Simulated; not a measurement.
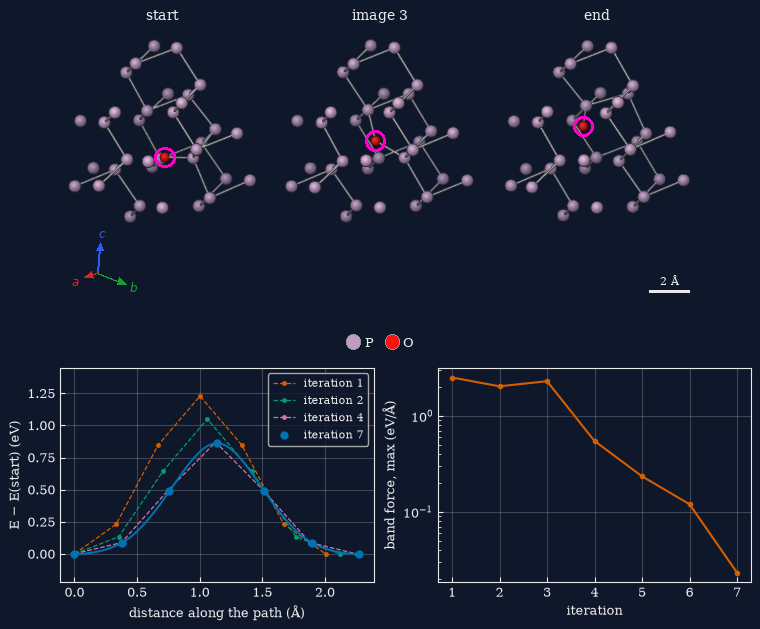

NEB run on a defect cell of composition P$_{24}$O (25 atoms in the cell). Images are numbered from 0 (start) to 6 (end). The plot follows the band through its iterations. A ball-and-stick model of the atoms within 5.1 Å of the middle of the path, seen slightly off an axis. The moving atom is ringed, with any periodic copies. Bonds to atoms that aren't drawn are left out.

Level of theory: DFT PBE+D3(BJ), scalar-relativistic, plane waves, PAW. Settings: plane-wave cutoff 420 eV; k-point mesh 4 × 4 × 4; Gaussian smearing 0.1 eV; 5 movable images; climbing image.

**Did the band converge, and can the barrier be trusted?**

The run is converged, with reservations. The band converged in 7 iterations. The largest component of the band force went from 2.5 to 0.023 eV/Å. The climbing image converged on the top of the path. Its curvatures weren't checked. The first iteration put the highest image at 1.23 eV. The barrier is about 0.86 eV in both directions, with image 3 at the top; the ends have the same energy.

Limits of the set-up: the periodic images lie only 8.3 Å apart, so the values are limited by the cell's size.

The run took 39 min on 4 threads of Arm Neoverse V1 (shared host), peak memory 5 GiB.
